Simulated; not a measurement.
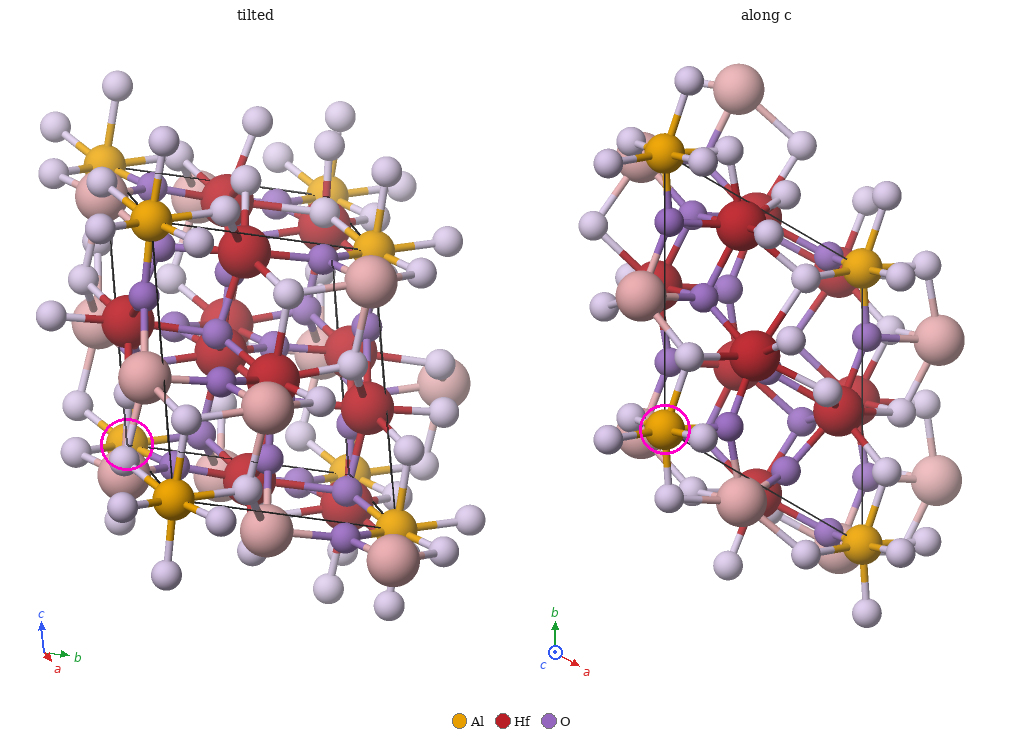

The crystal in a ball-and-stick representation, seen slightly off an axis and along the c axis. The edges of the cell (the run's own, in a reduced setting) are marked. Outside the box, the atoms bonded to those within are drawn, in fainter colours.

The cell measures a = 6.732 Å, b = 7.286 Å, c = 7.286 Å, α = 90.75°, β = 116.39°, γ = 116.39°.

The composition is Hf7AlO16.

What is the coordination of Hf?

Answer. Each Hf has seven O at about 2.0 to 2.5 Å. Some metal-metal contacts may not be counted.

Is the bonded network molecular, chain-like, layered or three-dimensional?

Answer. The bonds build a three-dimensional framework.

Its origin is a structure as deposited in the Crystallography Open Database, repeated into a supercell with a point defect put in. The atoms were relaxed in a fixed cell with the program, DFT, PBE, plane-wave PAW, scalar-relativistic.

Time and hardware: the run behind this (24 atoms in its input) took 22 min of wall time on 4 threads of Arm Neoverse N1, with a peak memory of 2.2 GiB. The host was shared, and the program was a development build.
